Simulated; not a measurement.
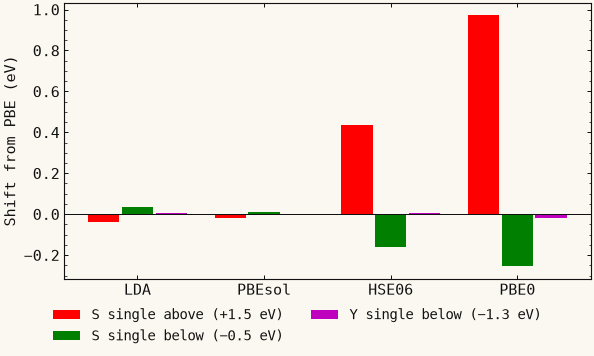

Levels near the Fermi level of HgTe, space group Cmcm, 4 atoms in the primitive cell (a = 4.58 Å, b = 4.58 Å, c = 5.80 Å, α = 90.00°, β = 90.00°, γ = 98.40°), a metal, by five methods on one cell, as shifts from PBE. Each level is counted from the Fermi level of its run and named by k point, degeneracy (spin aside) and side; the legend gives its PBE energy. In reduced coordinates of the cell that was run, S is (0, 0.5, 0) and Y is (−0.5, 0.5, 0).

Question: Which method departs most from PBE, and how?

Answer: PBE0: it moves S single above by +0.97 eV, S single below by −0.25 eV and Y single below by −0.02 eV. At these levels the other methods stay within 0.44 eV of PBE.

| method | S single above (eV) | S single below (eV) | Y single below (eV) |
| --- | --- | --- | --- |
| LDA | 1.47 | −0.43 | −1.33 |
| PBE | 1.51 | −0.46 | −1.34 |
| PBEsol | 1.49 | −0.45 | −1.34 |
| HSE06 | 1.94 | −0.62 | −1.33 |
| PBE0 | 2.48 | −0.72 | −1.36 |

Settings. LDA: built-in PAW, 6×6×5 k mesh, 420 eV cutoff, Fermi-Dirac smearing of 0.05 eV. PBE: built-in PAW, 6×6×5 k mesh, 420 eV cutoff, Fermi-Dirac smearing of 0.05 eV. PBEsol: built-in PAW, 6×6×5 k mesh, 420 eV cutoff, Fermi-Dirac smearing of 0.05 eV. HSE06: built-in PAW, 4×4×3 k mesh in the self-consistent step, 420 eV cutoff, Fermi-Dirac smearing of 0.05 eV. PBE0: built-in PAW, 4×4×3 k mesh in the self-consistent step, 420 eV cutoff, Fermi-Dirac smearing of 0.05 eV. No run carries moments or holds spin-orbit coupling.

Spin-orbit coupling is left out, which matters for Hg and Te. The usual form of HgTe is zincblende. LDA, PBEsol, HSE06 and PBE0: the PAW data sets were made with another functional. HSE06 and PBE0: the k mesh is coarse, so the values aren't converged, least of all with exact exchange. PBE0: unscreened exact exchange wrongly thins out the states at the Fermi level of a metal. The meshes or smearings differ, which moves the Fermi levels.

Cost: 5 timed runs behind this (inputs of 4 atoms) took 3.8 s to 2.3 min of wall time each (median 21 s), on 1 to 2 threads of Arm Neoverse V2 or Intel Xeon at 2.3 GHz. For example: PBE single point, 3.8 s on 2 threads; PBEsol single point, 8.7 s on one thread; LDA band structure, 21 s on 2 threads. Launch command of the longest: `dft run input.yaml --threads 2 --pin off --max-ram 5632MiB --backend cpu --events-out ev --progress --plain --runs-dir out`. The times give a sense of scale, and aren't a controlled comparison. The hosts were shared, and the program was a development build.
